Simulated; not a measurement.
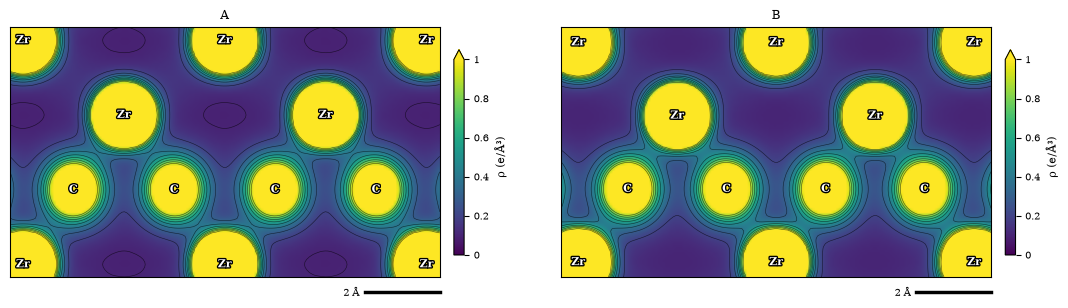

ZrC. The valence electron density of two cells that differ in size, on the (110) plane of each (indices in the axes of the calculation cell), at one length scale and on one colour scale: A has 14.0 Å³ an atom and B 13.2.

Computed with an electronic-structure code, Kohn-Sham DFT of a periodic cell, PBEsol, built-in PAW.

The density is the valence pseudo-density of a PAW calculation; it isn't the true density close to the nuclei.

**What changes from the larger cell to the smaller?**

From the larger cell to the smaller, the shortest Zr–C contact goes from 2.41 to 2.36 Å, and the density at its midpoint from 0.4 to 0.43 e/Å³; the pressure goes from −18 to −8 GPa.

Run times: of two timed runs behind this (inputs of 4 atoms), the shorter took 2 s of wall time and the longer 5.8 s, on one thread of Intel Xeon at 2.3 GHz. The hosts were shared, and the program was a development build.
